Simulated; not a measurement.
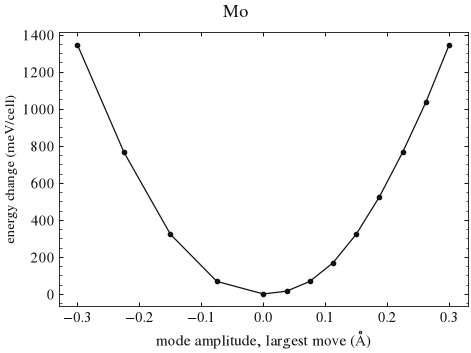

Plotted: energy change against mode amplitude for Mo, space group Im-3m (No. 229).

The given structure:
```
CELL_PARAMETERS angstrom
0.00000 -3.14200 0.00000
-3.14200 0.00000 0.00000
0.00000 0.00000 -3.14200
ATOMIC_POSITIONS crystal
Mo 0.50000 0.50000 0.50000
Mo 0.00000 0.00000 0.00000
```

Displacement pattern for amplitude 1 (x, y, z for each atom, in the order of the cell):
```
atom     x     y      z
 Mo1  0.00  0.00   1.00
 Mo2  0.00  0.00  -1.00
```

Computed with an electronic-structure code: a normal mode of the cell frozen into a crystal at growing amplitude, by plane-wave density functional theory with PAW datasets, free energies less that of the undisturbed cell, pressure positive in compression; scalar-relativistic. Level: PBE, no spin polarisation.

```
       setting                   value
   wave cutoff                  420 eV
        k mesh                16×16×16
   occupations                Gaussian
smearing width                 0.15 eV
       k shift  (0, 0, 0) (mesh steps)
         start                as given
```

The points at mode amplitude −0.225, −0.075, 0.15 and 0.3 follow from computed ones by symmetry.

From this curve and the settings, what does the calculation give for the force along the mode and pressure at the same points?

The force along the mode falls from 8.9 eV/Å at mode amplitude −0.3000 Å to −8.9 eV/Å at 0.3000 Å, and changes sign near 0.000 Å. The pressure goes from 29.0 GPa at mode amplitude −0.3000 Å to 29.0 GPa at 0.3000 Å, not monotonically, with a low of 4.8 GPa at 0.0000 Å.

```csv
"mode amplitude, largest move (Å)",force along the mode (eV/Å),pressure (GPa)
-0.3000,8.9,29.0
-0.2250,6.8,19.2
-0.1500,4.8,11.3
-0.0750,2.0,6.3
0.0000,0.0,4.8
0.0375,-0.8,5.2
0.0750,-2.0,6.3
0.1125,-3.4,8.4
0.1500,-4.8,11.3
0.1875,-6.0,15.0
0.2250,-6.8,19.2
0.2625,-7.6,23.8
0.3000,-8.9,29.0
```

Keep in mind: reference crystal is not relaxed.

Run times: 9 of the runs behind this (PBE single point; inputs of 2 atoms) needed 4.3 to 14 s of wall time each (median 9.2 s), on 2 threads of Intel Xeon Platinum 8259CL (Skylake/Cascade Lake). Launch command: `dft run input.yaml --threads 2 --pin off --max-ram 5120MiB --backend cpu --events-out ev --progress --plain --runs-dir out`. The hosts were shared with other jobs. The program was a development build.
